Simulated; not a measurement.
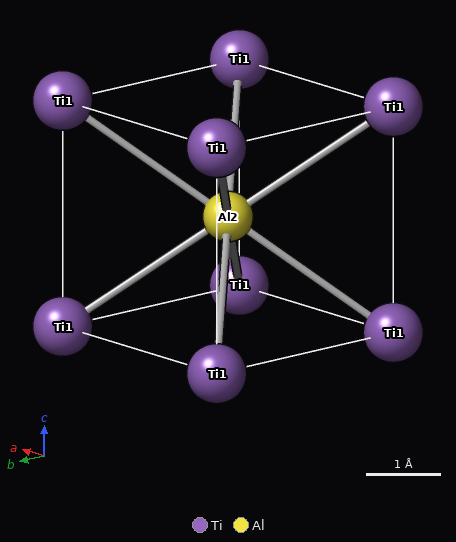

*The input geometry (ball-and-stick view of the cell of the calculation, seen at an oblique angle; atoms are numbered from 1 in the order of the input).*

# Geometry relaxation of TiAl (part 1 of 2)

TiAl (Pm-3m, 2 atoms in the cell), computed with DFT PBEsol, scalar-relativistic, plane waves, PAW, no spin polarisation.

The structure derives from a Materials Project entry. Figures and captions count atoms from 1; the log counts them from 0 in places.

**Log**
```
Engine: dft, aarch64-unknown-linux-gnu
Pseudopotentials: kind: paw
Pseudopotential: Ti, paw, valence charge 12, recommended cutoff 420 eV (normal), Ti.paw
Pseudopotential: Al, paw, valence charge 3, recommended cutoff 420 eV (normal), Al.paw
Functional definition: PBEsol
  exchange = pbesol_x
  correlation = pbesol_c
Crystal: 2 atoms, lattice volume = 32.129 Å³
Basis set: ecut = 520 eV, 847 PW (Γ), exchange–correlation on 48×48×48 points (8 copies of the dense FFT grid, shifted against one another)
Bands: 12, of which v1, the nominal top of the filled ones, is band 8 counted from 1 (7 counted from 0)
Symmetry: 48 space group operations
Space group: Pm-3m (ITA 221), of the structure as read, at distance tolerance 3.2e-5 Å
k-points: 120 of 2744
Non-local potential: Ti, projectors of the file, l = 0: 3, l = 1: 2, l = 2: 3, l = 3: 1
Non-local potential: Al, projectors of the file, l = 0: 2, l = 1: 2, l = 2: 1
PAW form: soft (Blöchl's): semilocal exchange-correlation on the pseudo side does not see the compensation charge
PAW frozen core: Ti, regenerated for the run's functional, and the local potential with it (the file was generated under x = pbe(κ = 0.804, μ = 0.2195149727645171), c = pbe(β = 0.06672455060314922))
PAW frozen core: Al, regenerated for the run's functional, and the local potential with it (the file was generated under x = pbe(κ = 0.804, μ = 0.2195149727645171), c = pbe(β = 0.06672455060314922))
PAW one-centre angular grid: Ti, 590 points (default); XC on 64 Gauss nodes
PAW one-centre angular grid: Al, 110 points (default); XC on 64 Gauss nodes
Initial density: superposition of atomic densities (neutral atoms: chi_scale 0, normalization atom), corrected by the library's trained network
Initial wavefunctions: pseudopotential atomic-orbital guess
Functional: x = pbesol(κ = 0.804, μ = 0.12345679012345678), c = pbesol(β = 0.046)
SCF iter   1: F=—  HF=-2998.990806 eV  |F-HF|=—  |Δ(HF+E_count)|=         —  Δρ=5.04e-3  dr2=1.22e-2  ethr=1.77e-3  ⟨swp⟩=5.0  Hψ=7330  notcnv=0
preconditioner: auto → none  [metal: Δε(μ)=0.019 eV  Ē_g=5.308 eV  σ=0.100 eV  W_gap=0.10  n_scr=6 (ndim 8)  ℏωp=17.3 eV  f_vac=0.000  D(μ)=2.47/eV (n_scr^D=26)  sad-step TF]
SCF iter   2: F=—  HF=-2998.989172 eV  |F-HF|=—  |Δ(HF+E_count)|=   1.63e-3  Δρ=3.55e-3  dr2=7.33e-3  ethr=8.10e-5  ⟨swp⟩=1.0  Hψ=2400  notcnv=0
SCF iter   3: F=—  HF=-2998.987240 eV  |F-HF|=—  |Δ(HF+E_count)|=   1.93e-3  Δρ=5.82e-4  dr2=4.77e-5  ethr=4.89e-5  ⟨swp⟩=2.1  Hψ=1766  notcnv=0
SCF iter   4: F=—  HF=-2998.987185 eV  |F-HF|=—  |Δ(HF+E_count)|=   5.49e-5  Δρ=1.07e-4  dr2=1.97e-6  ethr=3.18e-7  ⟨swp⟩=3.0  Hψ=2375  notcnv=0
iter 5 did not close the SCF: its close was put off for the readings that it lacked (scf_convergence_deferred on its scf_iter line)
SCF iter   5: F=-2998.987185 eV  HF=-2998.987185 eV  |F-HF|=1.12e-8  |Δ(HF+E_count)|=   4.87e-7  Δρ=9.88e-6  dr2=2.34e-8  ethr=1.31e-8  ⟨swp⟩=2.9  Hψ=2291  notcnv=0
SCF iter   6: F=-2998.987185 eV  HF=-2998.987185 eV  |F-HF|=1.82e-12  |Δ(HF+E_count)|=   1.05e-9  Δρ=6.08e-7  dr2=6.00e-11  ethr=1.56e-10  ⟨swp⟩=5.0  Hψ=6711  notcnv=0
SCF 1 converged in 6 iterations: F = -2998.987185 eV  dr2 = 6.00e-11
  greatest PAW one-centre occupation: 0.999 electrons in one spin orbital (limit 2), on the Ti atom at site 0 (counted from 0), in its partial waves of l = 0
relax step   1: F+E_penalty+E_count = -2998.98718497 eV  Δ(F+E_penalty+E_count) = +0.000e0 eV  max|allowed force component| = 5.423e-31 eV/Å  Δτ_max = 0.0000 Å  P = -2.481 GPa  Ω = 32.129 Å³  (6 SCF iters, dr2 threshold 1.00e-7 eV, accepted)
Crystal: 2 atoms, lattice volume = 31.088 Å³
Initial density: handed on by an earlier stage of this run
Initial wavefunctions: those handed on with the density
iter 1 solved again at ethr=4.23e-6 eV; its pass at ethr=3.10e-3 eV (dr2=6.34e-4 eV) is discarded
SCF iter   1: F=—  HF=-2998.991536 eV  |F-HF|=—  |Δ(HF+E_count)|=         —  Δρ=1.37e-3  dr2=5.85e-4  ethr=4.23e-6  ⟨swp⟩=2.0  Hψ=9260  notcnv=0
preconditioner: auto → none  [metal: Δε(μ)=0.025 eV  Ē_g=5.500 eV  σ=0.100 eV  W_gap=0.14  n_scr=6 (ndim 8)  ℏωp=17.6 eV  f_vac=0.000  D(μ)=2.38/eV (n_scr^D=26)]
SCF iter   2: F=—  HF=-2998.991342 eV  |F-HF|=—  |Δ(HF+E_count)|=   1.94e-4  Δρ=5.40e-4  dr2=7.32e-5  ethr=3.90e-6  ⟨swp⟩=2.0  Hψ=1607  notcnv=0
SCF iter   3: F=—  HF=-2998.991270 eV  |F-HF|=—  |Δ(HF+E_count)|=   7.20e-5  Δρ=5.83e-5  dr2=5.61e-7  ethr=4.88e-7  ⟨swp⟩=2.2  Hψ=1739  notcnv=0
iter 4 did not close the SCF: its close was put off for the readings that it lacked (scf_convergence_deferred on its scf_iter line)
SCF iter   4: F=-2998.991270 eV  HF=-2998.991270 eV  |F-HF|=1.91e-9  |Δ(HF+E_count)|=   8.42e-8  Δρ=8.18e-6  dr2=1.46e-8  ethr=3.74e-9  ⟨swp⟩=2.3  Hψ=2000  notcnv=0
iter 5 did not close the SCF: its close was put off for the readings that it lacked (scf_convergence_deferred on its scf_iter line)
SCF iter   5: F=-2998.991270 eV  HF=-2998.991270 eV  |F-HF|=6.59e-11  |Δ(HF+E_count)|=   1.56e-9  Δρ=4.58e-7  dr2=5.21e-11  ethr=9.76e-11  ⟨swp⟩=2.1  Hψ=1677  notcnv=0
SCF iter   6: F=-2998.991270 eV  HF=-2998.991270 eV  |F-HF|=9.09e-13  |Δ(HF+E_count)|=  1.68e-11  Δρ=5.33e-8  dr2=4.32e-13  ethr=1.00e-12  ⟨swp⟩=3.0  Hψ=5641  notcnv=0
SCF 2 converged in 6 iterations: F = -2998.991270 eV  dr2 = 4.32e-13
relax step   2: F+E_penalty+E_count = -2998.99126974 eV  Δ(F+E_penalty+E_count) = -4.085e-3 eV  max|allowed force component| = 7.806e-32 eV/Å  Δτ_max = 0.0000 Å  P = +1.344 GPa  Ω = 31.088 Å³  energy of the carried Pulay correction = +5.062e-5 eV  (6 SCF iters, dr2 threshold 2.00e-7 eV, accepted)
Crystal: 2 atoms, lattice volume = 31.446 Å³
iter 1 solved again at ethr=3.37e-7 eV; its pass at ethr=3.10e-3 eV (dr2=5.06e-5 eV) is discarded
SCF iter   1: F=—  HF=-2998.992760 eV  |F-HF|=—  |Δ(HF+E_count)|=         —  Δρ=4.81e-4  dr2=7.29e-5  ethr=3.37e-7  ⟨swp⟩=2.0  Hψ=9204  notcnv=0
preconditioner: auto → none  [metal: Δε(μ)=0.024 eV  Ē_g=5.435 eV  σ=0.100 eV  W_gap=0.13  n_scr=6 (ndim 8)  ℏωp=17.5 eV  f_vac=0.000  D(μ)=2.41/eV (n_scr^D=26)]
SCF iter   2: F=—  HF=-2998.992695 eV  |F-HF|=—  |Δ(HF+E_count)|=   6.58e-5  Δρ=1.89e-4  dr2=9.07e-6  ethr=3.37e-7  ⟨swp⟩=2.2  Hψ=1701  notcnv=0
iter 3 did not close the SCF: its close was put off for the readings that it lacked (scf_convergence_deferred on its scf_iter line)
SCF iter   3: F=-2998.992691 eV  HF=-2998.992691 eV  |F-HF|=3.10e-8  |Δ(HF+E_count)|=   3.86e-6  Δρ=2.19e-5  dr2=9.00e-8  ethr=6.05e-8  ⟨swp⟩=2.2  Hψ=1695  notcnv=0
iter 4 did not close the SCF: its close was put off for the readings that it lacked (scf_convergence_deferred on its scf_iter line)
SCF iter   4: F=-2998.992691 eV  HF=-2998.992691 eV  |F-HF|=3.34e-10  |Δ(HF+E_count)|=   5.34e-9  Δρ=3.15e-6  dr2=2.21e-9  ethr=6.00e-10  ⟨swp⟩=2.8  Hψ=2241  notcnv=0
iter 5 did not close the SCF: its close was put off for the readings that it lacked (scf_convergence_deferred on its scf_iter line)
SCF iter   5: F=-2998.992691 eV  HF=-2998.992691 eV  |F-HF|=4.09e-12  |Δ(HF+E_count)|=  1.98e-10  Δρ=1.58e-7  dr2=3.71e-12  ethr=1.47e-11  ⟨swp⟩=2.2  Hψ=1690  notcnv=0
SCF iter   6: F=-2998.992691 eV  HF=-2998.992691 eV  |F-HF|=0.00e0  |Δ(HF+E_count)|=  1.36e-12  Δρ=1.14e-8  dr2=2.96e-14  ethr=1.00e-12  ⟨swp⟩=3.4  Hψ=5232  notcnv=0
SCF 3 converged in 6 iterations: F = -2998.992691 eV  dr2 = 2.96e-14
relax step   3: F+E_penalty+E_count = -2998.99269066 eV  Δ(F+E_penalty+E_count) = -1.421e-3 eV  max|allowed force component| = 5.341e-32 eV/Å  Δτ_max = 0.0000 Å  P = -0.043 GPa  Ω = 31.446 Å³  energy of the carried Pulay correction = +3.302e-5 eV  (6 SCF iters, dr2 threshold 2.00e-7 eV, accepted)
Initial wavefunctions: pseudopotential atomic-orbital guess (no wavefunctions were taken with the density)
iter 1 solved again at ethr=9.66e-10 eV; its pass at ethr=3.10e-3 eV (dr2=1.45e-7 eV) is discarded
SCF iter   1: F=—  HF=-2998.992700 eV  |F-HF|=—  |Δ(HF+E_count)|=         —  Δρ=6.89e-6  dr2=1.94e-9  ethr=9.66e-10  ⟨swp⟩=3.0  Hψ=11867  notcnv=0
preconditioner: auto → none  [metal: Δε(μ)=0.024 eV  Ē_g=5.438 eV  σ=0.100 eV  W_gap=0.14  n_scr=6 (ndim 8)  ℏωp=17.5 eV  f_vac=0.000  D(μ)=2.41/eV (n_scr^D=26)]
SCF iter   2: F=—  HF=-2998.992658 eV  |F-HF|=—  |Δ(HF+E_count)|=   4.19e-5  Δρ=3.46e-6  dr2=4.88e-10  ethr=1.29e-11  ⟨swp⟩=2.0  Hψ=2370  notcnv=0
SCF iter   3: F=—  HF=-2998.992658 eV  |F-HF|=—  |Δ(HF+E_count)|=  2.82e-10  Δρ=1.48e-6  dr2=6.36e-11  ethr=3.25e-12  ⟨swp⟩=1.6  Hψ=1536  notcnv=0
iter 4 did not close the SCF: its close was put off for the readings that it lacked (scf_convergence_deferred on its scf_iter line)
SCF iter   4: F=-2998.992658 eV  HF=-2998.992658 eV  |F-HF|=3.18e-12  |Δ(HF+E_count)|=  8.00e-11  Δρ=1.08e-7  dr2=3.90e-12  ethr=1.00e-12  ⟨swp⟩=1.2  Hψ=1491  notcnv=0
iter 5 did not close the SCF: its close was put off for the readings that it lacked (scf_convergence_deferred on its scf_iter line)
SCF iter   5: F=-2998.992658 eV  HF=-2998.992658 eV  |F-HF|=4.55e-13  |Δ(HF+E_count)|=    0.00e0  Δρ=5.25e-8  dr2=9.03e-13  ethr=1.00e-12  ⟨swp⟩=1.0  Hψ=1440  notcnv=0
iter 6 did not close the SCF: its close was put off for the readings that it lacked (scf_convergence_deferred on its scf_iter line)
SCF iter   6: F=-2998.992658 eV  HF=-2998.992658 eV  |F-HF|=4.55e-13  |Δ(HF+E_count)|=    0.00e0  Δρ=2.17e-8  dr2=1.43e-13  ethr=1.00e-12  ⟨swp⟩=1.0  Hψ=1440  notcnv=0
iter 7 did not close the SCF: its close was put off for the readings that it lacked (scf_convergence_deferred on its scf_iter line)
SCF iter   7: F=-2998.992658 eV  HF=-2998.992658 eV  |F-HF|=4.55e-13  |Δ(HF+E_count)|=  4.55e-13  Δρ=4.48e-9  dr2=5.36e-15  ethr=1.00e-12  ⟨swp⟩=1.0  Hψ=1440  notcnv=0
SCF iter   8: F=-2998.992658 eV  HF=-2998.992658 eV  |F-HF|=4.55e-13  |Δ(HF+E_count)|=  9.09e-13  Δρ=8.56e-10  dr2=1.94e-16  ethr=1.00e-12  ⟨swp⟩=2.0  Hψ=3664  notcnv=0
SCF 4 converged in 8 iterations: F = -2998.992658 eV  dr2 = 1.94e-16
relax step   4: F+E_penalty+E_count = -2998.99265795 eV  Δ(F+E_penalty+E_count) = +3.271e-5 eV  max|allowed force component| = 1.520e-31 eV/Å  Δτ_max = 0.0000 Å  P = -0.043 GPa  Ω = 31.446 Å³  stress off target by 4.26e-2 GPa  SCF on the basis re-selected at this cell (its energy is not comparable with the rows above)  (8 SCF iters)
```

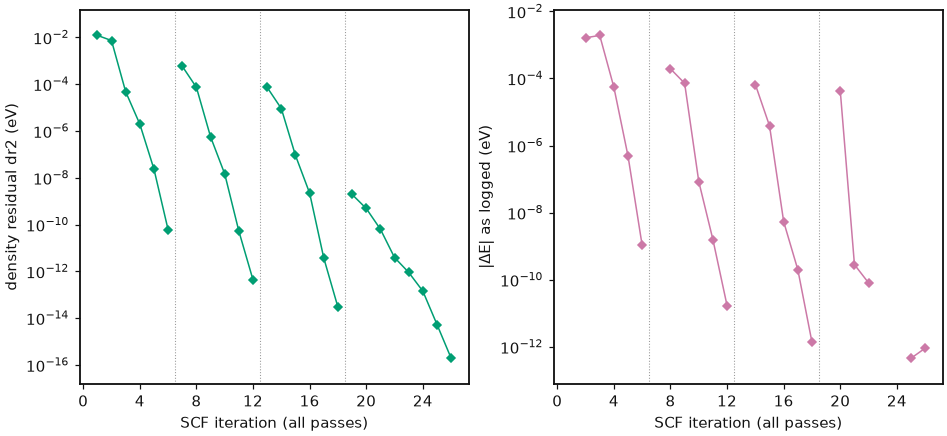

*Convergence of the self-consistent field: density residual dr2 and size of the energy change against the SCF iteration. The dotted lines part the SCF passes of the relaxation: geometry steps, rejected trials and re-solves on a re-selected basis.*

The passes take 6, 6, 6 and 8 iterations.

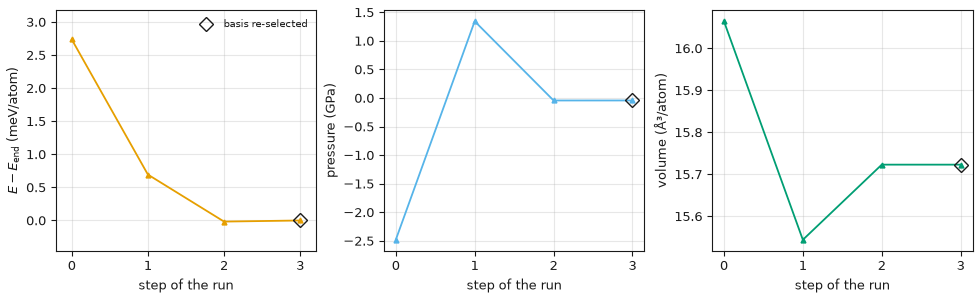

*Progress of the relaxation, step by step (the first geometry is step 0 here and step 1 in the log).*

A run of the PBEsol cell relaxation behind this (2 atoms in its input) took 14 s of wall time on one thread of Arm Neoverse V2, with a peak memory of 0.36 GiB. The command was `dft run input.yaml --threads 1 --pin off --max-ram 2048MiB --backend cpu --events-out ev --progress --plain --runs-dir out`. The host was shared with other jobs. The program was a development build.
